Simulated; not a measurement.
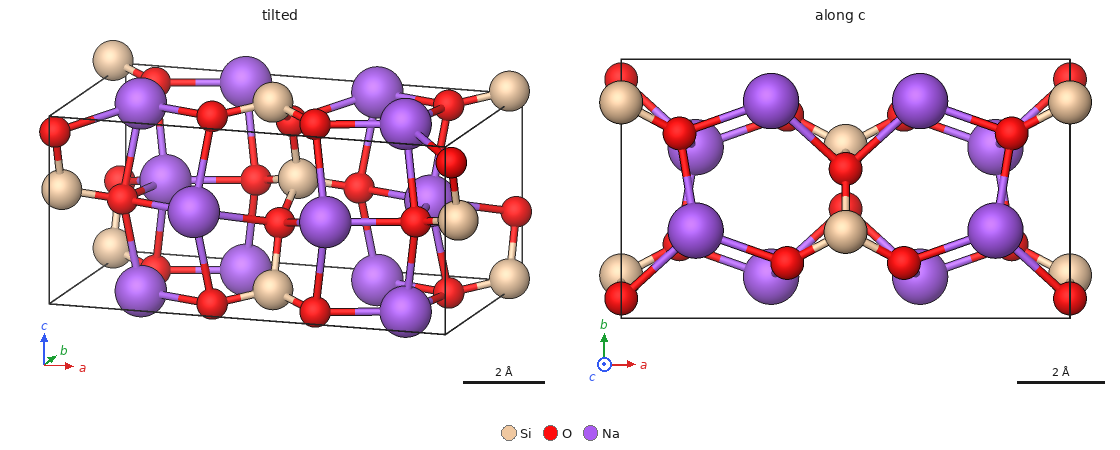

Structure drawing (ball-and-stick), viewed slightly off an axis and along the c axis. The parallelepiped is the conventional unit cell. Cell: a = 10.38 Å, b = 5.99 Å, c = 4.79 Å, α = 90.00°, β = 90.00°, γ = 90.00°.

The picture shows a structure as deposited in the Crystallography Open Database, scaled to 98.7 % of the listed volume; the geometry isn't optimised. A calculation with the program used it as input.

In words:

Answer. The stoichiometry is Na$_{2}$SiO$_{3}$. Space group: Cmc2_1 (No. 36). Lattice: base-centred orthorhombic. One cell contains 8 Na, 4 Si, 12 O, 24 atoms in all. Si is coordinated by four O in a distorted tetrahedral arrangement at about 1.6 to 1.7 Å. About every Na there are five O in a distorted trigonal bipyramidal arrangement at about 2.2 to 2.4 Å. O takes two kinds of site: 8b with four Na and one Si in a distorted trigonal bipyramidal arrangement (about 2.2 to 2.4 Å to Na, 1.6 Å to Si); 4a with two Si and two Na (about 1.7 Å to Si, 2.4 Å to Na). With all bonds counted the structure is a three-dimensional framework. Leaving out the bonds to Na, what remains is SiO3 chains along [001].

The numbers come from DFT, PAW plane waves, PBE, using plane waves to 420 eV, k-points about 0.24 Å⁻¹ apart, Fermi-Dirac smearing of 0.1 eV, no spin polarisation.

Metal or not?

Answer. An insulator at this level, with a gap of 4.24 eV on the k-mesh.

How are the electrons shared out in a Bader analysis?

Answer. Na +0.86 e; Si +3.26 e; O -1.69 to -1.64 e.

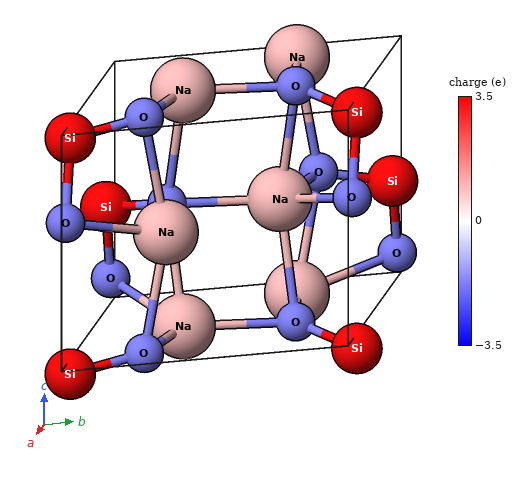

The atoms coloured by those charges. The run's cell of 12 atoms is drawn, so axes and origin can differ from the first picture.

Has the structure come to rest?

Answer. No. The largest force is 2.28 eV/Å. The pressure is 9.5 GPa, so the cell would expand. The stress isn't hydrostatic: its largest component is 13.9 GPa in size.

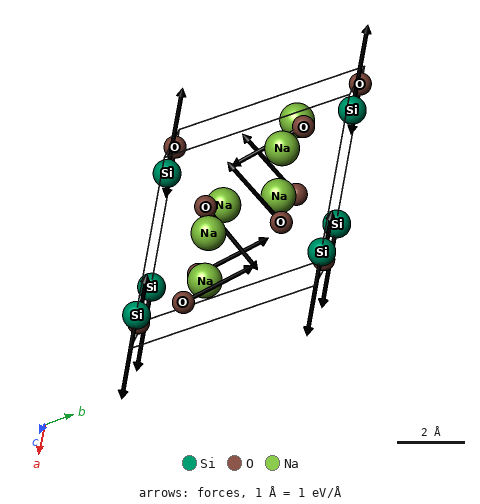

The forces as arrows. The run's cell of 12 atoms is drawn, so axes and origin can differ from the first picture.

Cost: the run behind this (12 atoms in its input) took 1.9 min on one thread (processor not recorded). The program was a development build.
